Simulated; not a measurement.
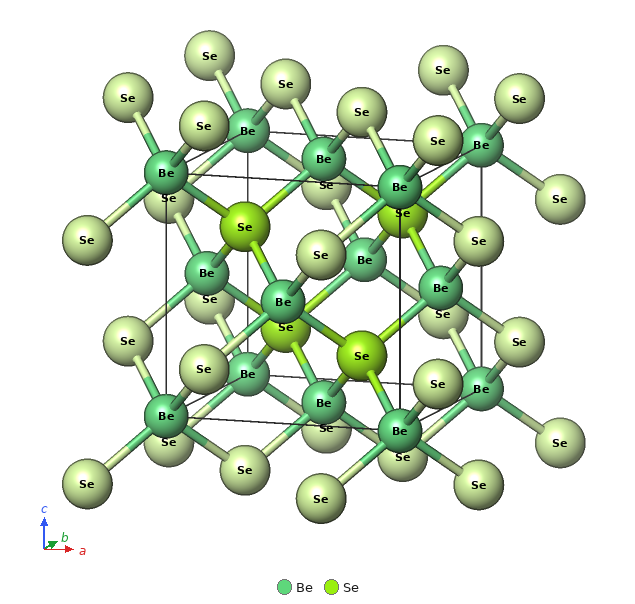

Structure drawing (ball-and-stick), viewed slightly off an axis. One conventional unit cell is outlined, and atoms on its boundary appear in each equivalent place. Every bond is drawn to its end, so some atoms lie outside the box, in fainter colours. Cell: a = 5.18 Å, b = 5.18 Å, c = 5.18 Å, α = 90.00°, β = 90.00°, γ = 90.00°.

Origin of the cell: a structure as deposited in the Crystallography Open Database, scaled to 98.2 % of the listed volume. The final geometry of a relaxation with DFT, PAW plane waves, PBE is shown.

Describe the arrangement of the atoms.

Answer. The structure is one of BeSe. Its lattice is face-centred cubic, its space group F-43m (No. 216). In terms of structure types, this is zinc blende (sphalerite type). Cell content 4 Be, 4 Se; Z = 4. Each Be atom has four Se in a tetrahedral arrangement at about 2.2 Å around it. The coordination shell of Se holds four Be in a tetrahedral arrangement at about 2.2 Å. The bonds build a three-dimensional framework.

Run with DFT, PAW plane waves, PBE and these settings: wavefunction cutoff 420 eV, k-points about 0.22 Å⁻¹ apart, Fermi-Dirac smearing of 0.03 eV, no spin polarisation.

Metal or not?

Answer. A semiconductor at this level, with a gap of 2.67 eV on the k-mesh.

What are the atomic charges by Bader's partition?

Answer. Be +1.57 e; Se -1.57 e.

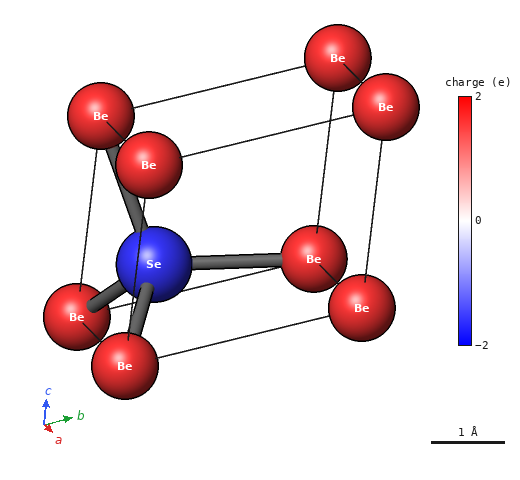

The atoms coloured by those charges. The run's cell of 2 atoms is drawn, so axes and origin can differ from the first picture.

Is this an equilibrium geometry for the method given?

Answer. Yes. All forces vanish to within 0.01 eV/Å. The pressure is 0.0 GPa, close to zero.

Cost: the run behind this (2 atoms in its input) took 11 s (wall time) on 2 threads of Intel Xeon 6975P-C (Granite Rapids), with a peak memory of 0.4 GiB. The command was `dft run input.yaml --threads 2 --pin off --max-ram 2560MiB --backend cpu --events-out ev --progress --plain --runs-dir out`. The host was shared with other jobs. The program was a development build.
